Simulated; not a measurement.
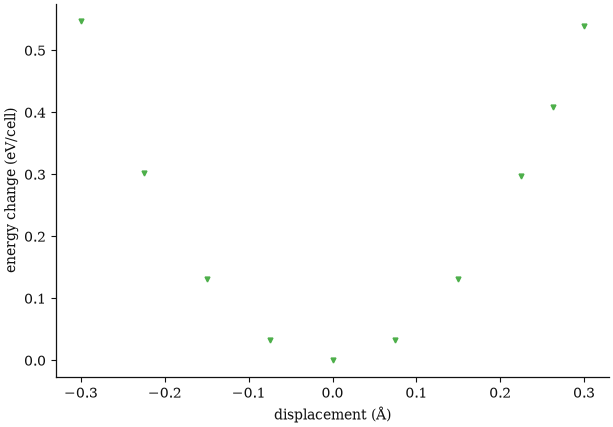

The figure shows the energy change against displacement for In₃GaN₄, space group P3m1 (No. 156).

The given structure:
```yaml
crystal:
  lattice:
    - [3.44675, 0.00000, 0.00000]
    - [-1.72337, 2.98497, 0.00000]
    - [0.00000, 0.00000, 11.23484]
  atoms:
    - { symbol: In, position: [0.00000, 0.00000, 0.74934] }
    - { symbol: In, position: [0.33333, 0.66667, 0.00865] }
    - { symbol: In, position: [0.33333, 0.66667, 0.48983] }
    - { symbol: Ga, position: [0.00000, 0.00000, 0.24688] }
    - { symbol: N, position: [0.00000, 0.00000, 0.07510] }
    - { symbol: N, position: [0.00000, 0.00000, 0.55781] }
    - { symbol: N, position: [0.33333, 0.66667, 0.29610] }
    - { symbol: N, position: [0.33333, 0.66667, 0.81709] }
```

How it was computed, with an electronic-structure code: one atom of a crystal moved along a line, all else fixed, by plane-wave density functional theory with PAW datasets, free energies less that of the undisturbed cell, pressure positive in compression; scalar-relativistic. Level: PBEsol, no spin polarisation.

- wave cutoff: 420 eV
- k mesh: 12×12×4
- occupations: Gaussian
- smearing width: 0.15 eV
- k shift: (0, 0, 0) (mesh steps)
- start: relaxed
- moved atom: 7
- direction: (0, −0.6254, −0.7803) (Cartesian unit vector)

From this curve and the settings, what does the calculation give for the force along the direction (sum over moved atoms) and pressure at the same points?

The force along the direction (sum over moved atoms) falls from 3.82 eV/Å at displacement −0.3000 Å to −3.75 eV/Å at 0.3000 Å, and changes sign near 0.000 Å. The pressure goes from 2.197 GPa at displacement −0.3000 Å to 1.139 GPa at 0.3000 Å, not monotonically, with a low of −0.053 GPa at 0.0750 Å.

```
displacement (Å)  force along the direction (sum over moved atoms) (eV/Å)  pressure (GPa)
         -0.3000                                                     3.82           2.197
         -0.2250                                                     2.76           1.348
         -0.1500                                                     1.78           0.701
         -0.0750                                                     0.87           0.252
          0.0000                                                     0.00          -0.001
          0.0750                                                    -0.87          -0.053
          0.1500                                                    -1.76           0.108
          0.2250                                                    -2.71           0.499
          0.2625                                                    -3.22           0.786
          0.3000                                                    -3.75           1.139
```

Run times: 10 of the runs behind this (PBEsol single point; inputs of 8 atoms) took 23 to 45 s of wall time each (median 32 s), on 2 threads of Arm Neoverse V1 or Arm Neoverse V2. Launch command: `dft run input.yaml --threads 2 --pin off --max-ram 5120MiB --backend cpu --events-out ev --progress --plain --runs-dir out`. The hosts were shared, so the times are rough. The program was a development build.
